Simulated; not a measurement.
# Geometry relaxation, with input and output: Al (part 1 of 2)

System: Al (slab, 8 atoms in the cell).
Method: DFT PBEsol, scalar-relativistic, plane waves, PAW, no spin polarisation.

The structure derives from a Materials Project entry. The input holds or restrains some coordinates. It belongs to a series of runs on one base structure; here: clean slab, lower half held.

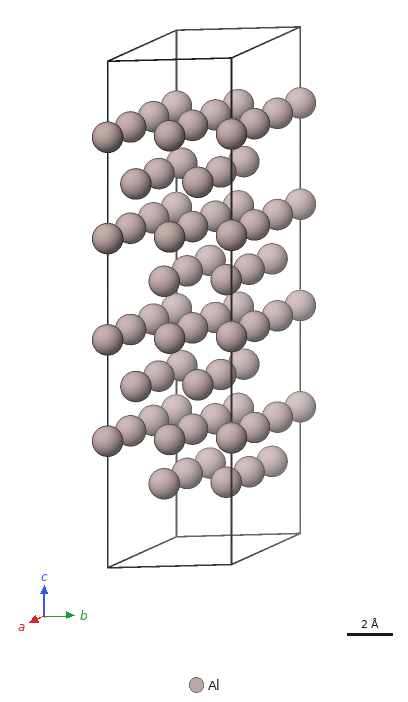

The input geometry (spheres-only view of the 3 × 2 repeat of the cell, with the vacuum cut short, seen slightly off an axis). An atom can appear more than once, as a periodic image.

## Input file
```yaml
crystal:
  lattice:
    - [2.8362844922, 0.0, 0.0]
    - [-1.4181422461, 2.4562944226, 0.0]
    - [0.0, 0.0, 33.3137615421]
  atoms:
    - { symbol: Al, position: [0.3333333333, 0.6666666667, 0.2551498122] }
    - { symbol: Al, position: [0.0, 0.0, 0.3251070087] }
    - { symbol: Al, position: [0.6666666667, 0.3333333333, 0.3950642052] }
    - { symbol: Al, position: [0.0, 0.0, 0.4650214017] }
    - { symbol: Al, position: [0.3333333333, 0.6666666667, 0.5349785983] }
    - { symbol: Al, position: [0.0, 0.0, 0.6049357948] }
    - { symbol: Al, position: [0.6666666667, 0.3333333333, 0.6748929913] }
    - { symbol: Al, position: [0.0, 0.0, 0.7448501878] }
basis:
  ecutwfc: 420
kpoints:
  mp_grid: { grid: [12, 12, 1] }
hamiltonian:
  xc: pbesol
scf:
  occupations: { method: gaussian, width: 0.1 }
output:
  forces: true
  eigenvalues: true
  write_density: true
  write_potential: true
  elf: true
  volumetric_format: npy
relax:
  adjacent_minimum: "off"
  f_tol: 0.03
  max_steps: 70
  constraints: [{ sites: [0, 1, 2, 3] }]
efield:
  axis: 3
  dipole_correction: true
  ramp_width: 0.04
```

Launch command:
```bash
dft run input.yaml --threads 2 --pin off --max-ram 5120MiB --backend cpu --events-out ev --progress --plain --runs-dir out
```

## The program's output
```
Engine: dft, x86_64-unknown-linux-gnu
Pseudopotentials: kind: paw
Pseudopotential: Al, paw, valence charge 3, recommended cutoff 420 eV (normal), Al.paw
Functional definition: PBEsol
  exchange = pbesol_x
  correlation = pbesol_c
Crystal: 8 atoms, lattice volume = 232.089 Å³
Basis set: ecut = 420 eV, 4551 PW (Γ), exchange–correlation on 40×40×450 points (8 copies of the dense FFT grid, shifted against one another)
Bands: 20, of which v1, the nominal top of the filled ones, is band 12 counted from 1 (11 counted from 0)
Symmetry: 6 space group operations
Space group: P3m1 (ITA 156), of the structure as read, at distance tolerance 6.1e-5 Å
k-points: 19 of 144 (time reversal used)
Non-local potential: Al, projectors of the file, l = 0: 2, l = 1: 2, l = 2: 1
PAW form: soft (Blöchl's): semilocal exchange-correlation on the pseudo side does not see the compensation charge
PAW frozen core: Al, regenerated for the run's functional, and the local potential with it (the file was generated under x = pbe(κ = 0.804, μ = 0.2195149727645171), c = pbe(β = 0.06672455060314922))
PAW one-centre angular grid: Al, 110 points (default); XC on 64 Gauss nodes
Initial density: superposition of atomic densities (neutral atoms: chi_scale 0, normalization atom), corrected by the library's trained network
Initial wavefunctions: pseudopotential atomic-orbital guess
Functional: x = pbesol(κ = 0.804, μ = 0.12345679012345678), c = pbesol(β = 0.046)
SCF iter   1: F=—  HF=-4195.492426 eV  |F-HF|=—  |Δ(HF+E_count)|=         —  Δρ=1.95e-3  dr2=4.15e-1  ethr=1.77e-3  p=0.000 e·Å  D=2.49e-5 V/Å  ΔV_dip=-0.00 eV  dr2_dipole=1.03e-2  V_vac-E_F(+/−)=4.20/4.20 eV  ⟨swp⟩=11.5  Hψ=2937  notcnv=0
efield: sawtooth ramp at fractional position 0.9800 (placed from the atoms, in the widest stretch of the axis that holds none; the zero of the levels goes with the place), width 0.0400; the density the first Hamiltonian is built on has a dipole p = 0.000 e·Å; the dipole correction subtracts the counter field D = 2.49e-5 V/Å, which shifts the + side's vacuum level by -0.00 eV against the − side's; the planar-averaged density in the ramp window peaks in size at 1.3e-5 e/Å³
preconditioner: auto → LDOS  [metal: Δε(μ)=0.056 eV  Ē_g=6.924 eV  σ=0.100 eV  W_gap=0.31  n_scr=18 (ndim 8)  ℏωp=11.9 eV  f_vac=0.369  D(μ)=2.38/eV (n_scr^D=14)  β→1.0]
SCF iter   2: F=—  HF=-4195.485046 eV  |F-HF|=—  |Δ(HF+E_count)|=   7.38e-3  Δρ=9.62e-4  dr2=1.13e-1  ethr=1.73e-3  p=0.001 e·Å  D=8.74e-4 V/Å  ΔV_dip=-0.03 eV  dr2_dipole=1.48e-4  V_vac-E_F(+/−)=4.16/4.19 eV  ⟨swp⟩=1.4  Hψ=559  notcnv=0  defer=13
SCF iter   3: F=—  HF=-4195.482316 eV  |F-HF|=—  |Δ(HF+E_count)|=   2.73e-3  Δρ=1.27e-4  dr2=4.42e-4  ethr=4.69e-4  p=0.001 e·Å  D=8.50e-4 V/Å  ΔV_dip=-0.03 eV  dr2_dipole=2.43e-6  V_vac-E_F(+/−)=4.19/4.22 eV  ⟨swp⟩=1.3  Hψ=361  notcnv=0  defer=18
SCF iter   4: F=—  HF=-4195.482388 eV  |F-HF|=—  |Δ(HF+E_count)|=   7.17e-5  Δρ=5.40e-5  dr2=6.46e-5  ethr=1.84e-6  p=0.001 e·Å  D=8.57e-4 V/Å  ΔV_dip=-0.03 eV  dr2_dipole=2.84e-7  V_vac-E_F(+/−)=4.20/4.23 eV  ⟨swp⟩=2.2  Hψ=607  notcnv=0  defer=19
iter 5 did not close the SCF: its close was put off for the readings that it lacked (scf_convergence_deferred on its scf_iter line)
SCF iter   5: F=-4195.482377 eV  HF=-4195.482383 eV  |F-HF|=5.15e-6  |Δ(HF+E_count)|=   5.26e-6  Δρ=1.42e-5  dr2=5.91e-6  ethr=2.69e-7  p=0.001 e·Å  D=8.54e-4 V/Å  ΔV_dip=-0.03 eV  dr2_dipole=5.02e-8  V_vac-E_F(+/−)=4.20/4.23 eV  ⟨swp⟩=1.7  Hψ=464  notcnv=0  defer=19
SCF iter   6: F=-4195.482383 eV  HF=-4195.482383 eV  |F-HF|=4.23e-7  |Δ(HF+E_count)|=   5.16e-7  Δρ=3.60e-6  dr2=4.32e-7  ethr=2.46e-8  p=0.001 e·Å  D=8.45e-4 V/Å  ΔV_dip=-0.03 eV  dr2_dipole=6.53e-8  V_vac-E_F(+/−)=4.20/4.23 eV  ⟨swp⟩=22.5  Hψ=3811  notcnv=0
SCF 1 converged in 6 iterations: F = -4195.482383 eV  dr2 = 4.32e-7
  greatest PAW one-centre occupation: 0.467 electrons in one spin orbital (limit 2), on the Al atom at site 7 (counted from 0), in its partial waves of l = 0
relax step   1: F+E_penalty+E_count = -4195.48238261 eV  Δ(F+E_penalty+E_count) = +0.000e0 eV  max|allowed force component| = 1.236e-1 eV/Å  Δτ_max = 0.0000 Å  (6 SCF iters, dr2 threshold 2.25e-5 eV, accepted)
Initial density: handed on by an earlier stage of this run
Initial wavefunctions: those handed on with the density
iter 1 solved again at ethr=3.02e-4 eV; its pass at ethr=3.10e-3 eV (dr2=7.25e-2 eV) is discarded
SCF iter   1: F=—  HF=-4195.488817 eV  |F-HF|=—  |Δ(HF+E_count)|=         —  Δρ=9.68e-4  dr2=6.09e-2  ethr=3.02e-4  p=0.001 e·Å  D=8.45e-4 V/Å  ΔV_dip=-0.03 eV  dr2_dipole=1.89e-2  V_vac-E_F(+/−)=4.19/4.22 eV  ⟨swp⟩=1.2  Hψ=1454  notcnv=0  defer=36
efield: sawtooth ramp at fractional position 0.9800 (handed on by an earlier solve), width 0.0400; the density the first Hamiltonian is built on has a dipole p = 0.001 e·Å; the dipole correction subtracts the counter field D = 8.45e-4 V/Å, which shifts the + side's vacuum level by -0.03 eV against the − side's; the planar-averaged density in the ramp window peaks in size at 2.0e-7 e/Å³
preconditioner: auto → LDOS  [insulator: Δε(μ)=0.158 eV  Ē_g=6.900 eV  σ=0.100 eV  W_gap=0.74  n_scr=18 (ndim 8)  ℏωp=11.9 eV  f_vac=0.367  D(μ)=1.78/eV (n_scr^D=12)  ε∞_Penn≈4.0  β→1.0]
SCF iter   2: F=—  HF=-4195.487575 eV  |F-HF|=—  |Δ(HF+E_count)|=   1.24e-3  Δρ=7.01e-4  dr2=4.51e-2  ethr=2.54e-4  p=-0.000 e·Å  D=-2.96e-4 V/Å  ΔV_dip=0.01 eV  dr2_dipole=1.37e-2  V_vac-E_F(+/−)=4.24/4.23 eV  ⟨swp⟩=2.1  Hψ=435  notcnv=0  defer=36
SCF iter   3: F=—  HF=-4195.486131 eV  |F-HF|=—  |Δ(HF+E_count)|=   1.44e-3  Δρ=8.88e-5  dr2=2.45e-4  ethr=1.88e-4  p=0.001 e·Å  D=9.84e-4 V/Å  ΔV_dip=-0.03 eV  dr2_dipole=9.94e-5  V_vac-E_F(+/−)=4.20/4.23 eV  ⟨swp⟩=1.4  Hψ=369  notcnv=0  defer=36
SCF iter   4: F=—  HF=-4195.485891 eV  |F-HF|=—  |Δ(HF+E_count)|=   2.40e-4  Δρ=4.82e-5  dr2=9.62e-5  ethr=1.02e-6  p=0.002 e·Å  D=1.30e-3 V/Å  ΔV_dip=-0.04 eV  dr2_dipole=5.10e-5  V_vac-E_F(+/−)=4.19/4.23 eV  ⟨swp⟩=2.3  Hψ=625  notcnv=0  defer=36
SCF iter   5: F=—  HF=-4195.485885 eV  |F-HF|=—  |Δ(HF+E_count)|=   5.71e-6  Δρ=2.06e-5  dr2=9.64e-6  ethr=4.01e-7  p=0.002 e·Å  D=1.23e-3 V/Å  ΔV_dip=-0.04 eV  dr2_dipole=2.51e-6  V_vac-E_F(+/−)=4.19/4.23 eV  ⟨swp⟩=1.1  Hψ=355  notcnv=0  defer=36
iter 6 did not close the SCF: its close was put off until two iterations running show no level that it waits for move by more than its bar (scf_convergence_deferred on its scf_iter line)
SCF iter   6: F=-4195.485885 eV  HF=-4195.485885 eV  |F-HF|=2.78e-7  |Δ(HF+E_count)|=   5.04e-7  Δρ=3.15e-6  dr2=2.88e-7  ethr=3.98e-9  p=0.002 e·Å  D=1.19e-3 V/Å  ΔV_dip=-0.04 eV  dr2_dipole=3.79e-8  V_vac-E_F(+/−)=4.19/4.23 eV  ⟨swp⟩=21.3  Hψ=3860  notcnv=0
SCF iter   7: F=-4195.485885 eV  HF=-4195.485885 eV  |F-HF|=3.65e-8  |Δ(HF+E_count)|=   2.59e-9  Δρ=1.48e-6  dr2=4.30e-8  ethr=1.20e-9  p=0.002 e·Å  D=1.19e-3 V/Å  ΔV_dip=-0.04 eV  dr2_dipole=6.76e-9  V_vac-E_F(+/−)=4.19/4.23 eV  ⟨swp⟩=9.7  Hψ=2553  notcnv=0
SCF 2 converged in 7 iterations: F = -4195.485885 eV  dr2 = 4.30e-8
relax step   2: F+E_penalty+E_count = -4195.48588479 eV  Δ(F+E_penalty+E_count) = -3.502e-3 eV  max|allowed force component| = 3.223e-2 eV/Å  Δτ_max = 0.0572 Å  (7 SCF iters, dr2 threshold 9.55e-7 eV, accepted)
SCF iter   1: F=—  HF=-4195.486254 eV  |F-HF|=—  |Δ(HF+E_count)|=         —  Δρ=1.73e-4  dr2=1.61e-3  ethr=6.70e-5  p=0.002 e·Å  D=1.19e-3 V/Å  ΔV_dip=-0.04 eV  dr2_dipole=4.51e-4  V_vac-E_F(+/−)=4.19/4.23 eV  ⟨swp⟩=2.9  Hψ=961  notcnv=0  defer=34
efield: sawtooth ramp at fractional position 0.9800 (handed on by an earlier solve), width 0.0400; the density the first Hamiltonian is built on has a dipole p = 0.002 e·Å; the dipole correction subtracts the counter field D = 1.19e-3 V/Å, which shifts the + side's vacuum level by -0.04 eV against the − side's; the planar-averaged density in the ramp window peaks in size at 2.9e-7 e/Å³
preconditioner: auto → LDOS  [insulator: Δε(μ)=0.131 eV  Ē_g=6.903 eV  σ=0.100 eV  W_gap=0.65  n_scr=18 (ndim 8)  ℏωp=11.9 eV  f_vac=0.368  D(μ)=2.08/eV (n_scr^D=12)  ε∞_Penn≈4.0  β→1.0]
SCF iter   2: F=—  HF=-4195.486197 eV  |F-HF|=—  |Δ(HF+E_count)|=   5.69e-5  Δρ=1.06e-4  dr2=3.37e-4  ethr=6.72e-6  p=0.002 e·Å  D=1.29e-3 V/Å  ΔV_dip=-0.04 eV  dr2_dipole=4.51e-5  V_vac-E_F(+/−)=4.19/4.23 eV  ⟨swp⟩=1.4  Hψ=569  notcnv=0  defer=31
SCF iter   3: F=—  HF=-4195.486166 eV  |F-HF|=—  |Δ(HF+E_count)|=   3.02e-5  Δρ=1.57e-5  dr2=2.54e-6  ethr=1.40e-6  p=0.001 e·Å  D=1.13e-3 V/Å  ΔV_dip=-0.04 eV  dr2_dipole=4.25e-8  V_vac-E_F(+/−)=4.19/4.23 eV  ⟨swp⟩=2.3  Hψ=500  notcnv=0  defer=31
SCF iter   4: F=—  HF=-4195.486094 eV  |F-HF|=—  |Δ(HF+E_count)|=   7.19e-5  Δρ=5.23e-6  dr2=3.80e-7  ethr=1.06e-8  p=0.001 e·Å  D=1.14e-3 V/Å  ΔV_dip=-0.04 eV  dr2_dipole=2.31e-8  V_vac-E_F(+/−)=4.19/4.23 eV  ⟨swp⟩=2.7  Hψ=666  notcnv=0  defer=31
iter 5 did not close the SCF: its close was put off until two iterations running show no level that it waits for move by more than its bar (scf_convergence_deferred on its scf_iter line)
SCF iter   5: F=-4195.486095 eV  HF=-4195.486095 eV  |F-HF|=8.47e-9  |Δ(HF+E_count)|=   6.90e-8  Δρ=1.39e-6  dr2=2.42e-8  ethr=4.17e-10  p=0.001 e·Å  D=1.13e-3 V/Å  ΔV_dip=-0.04 eV  dr2_dipole=1.63e-10  V_vac-E_F(+/−)=4.19/4.23 eV  ⟨swp⟩=17.9  Hψ=3177  notcnv=0
iter 6 did not close the SCF: its close was put off until two iterations running show no level that it waits for move by more than its bar (scf_convergence_deferred on its scf_iter line)
SCF iter   6: F=-4195.486095 eV  HF=-4195.486095 eV  |F-HF|=4.52e-10  |Δ(HF+E_count)|=   1.04e-8  Δρ=3.13e-7  dr2=1.16e-9  ethr=1.01e-10  p=0.001 e·Å  D=1.13e-3 V/Å  ΔV_dip=-0.04 eV  dr2_dipole=4.40e-10  V_vac-E_F(+/−)=4.19/4.23 eV  ⟨swp⟩=8.9  Hψ=2372  notcnv=0
SCF iter   7: F=-4195.486095 eV  HF=-4195.486095 eV  |F-HF|=1.68e-10  |Δ(HF+E_count)|=  9.50e-10  Δρ=6.28e-8  dr2=1.28e-10  ethr=4.85e-12  p=0.001 e·Å  D=1.13e-3 V/Å  ΔV_dip=-0.04 eV  dr2_dipole=7.54e-11  V_vac-E_F(+/−)=4.19/4.23 eV  ⟨swp⟩=7.3  Hψ=2026  notcnv=0
SCF 3 converged in 7 iterations: F = -4195.486095 eV  dr2 = 1.28e-10
relax step   3: F+E_penalty+E_count = -4195.48609457 eV  Δ(F+E_penalty+E_count) = -2.098e-4 eV  max|allowed force component| = 2.455e-3 eV/Å  Δτ_max = 0.0063 Å  (7 SCF iters, accepted)
```

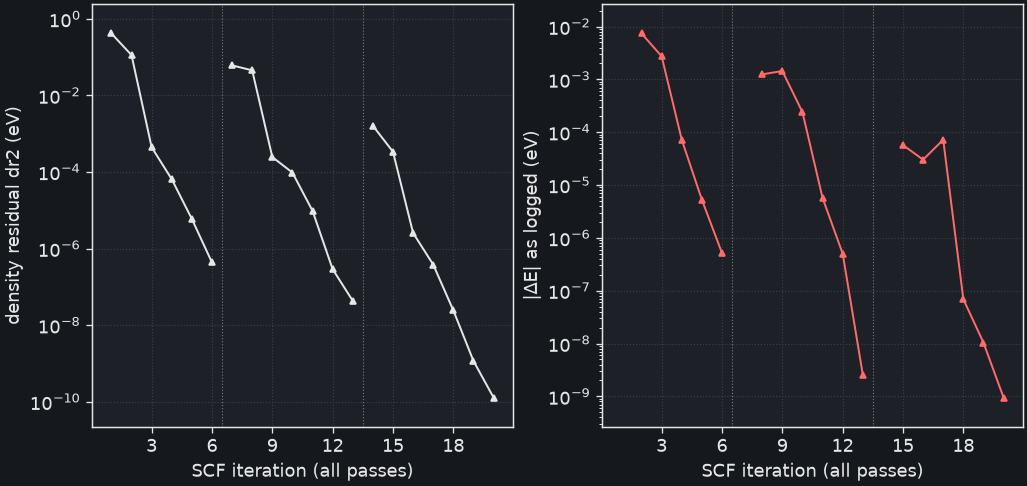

Convergence of the self-consistent field: density residual dr2 and size of the energy change against the SCF iteration. The dotted lines part the SCF passes of the relaxation: geometry steps, rejected trials and re-solves on a re-selected basis. The passes take 6, 7 and 7 iterations.

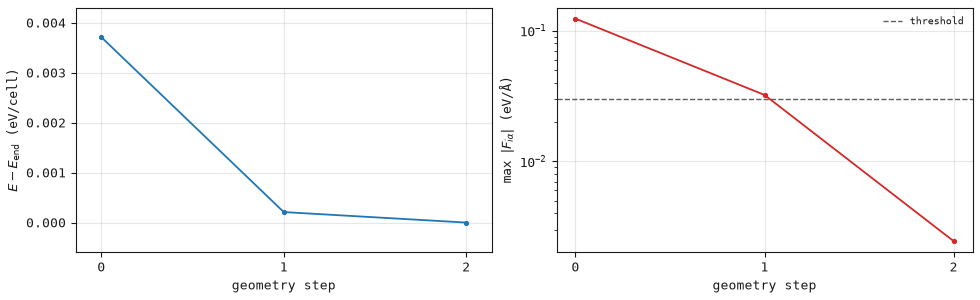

Progress of the restrained relaxation, step by step (the first geometry is step 0 here and step 1 in the log).

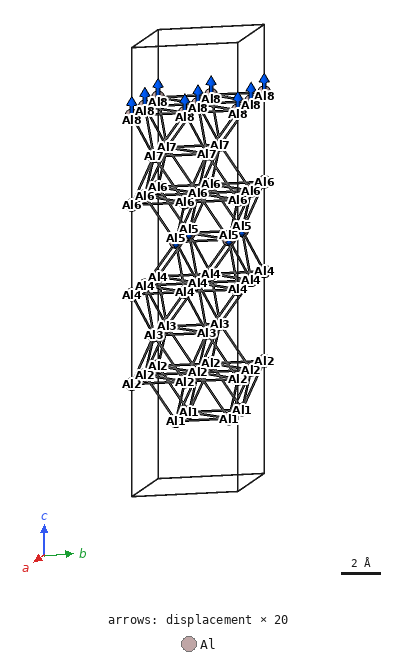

The starting structure with the displacements as blue arrows, magnified 20 times (ball-and-stick view of the 2 × 2 repeat of the cell, with the vacuum cut short, seen slightly off an axis). Over 2 geometry steps the energy falls by 3.7 meV per cell of the calculation. The largest force component left free by the constraints goes from 0.12 to 0.0025 eV/Å. The atom that moves furthest is Al8 (0.052 Å). The cell doesn't change. Distances before and after: Al7–Al8 2.848 → 2.887 Å, Al4–Al5 2.848 → 2.833 Å, Al5–Al6 2.848 → 2.857 Å. (Atoms are counted from 1 in the order of the input.)
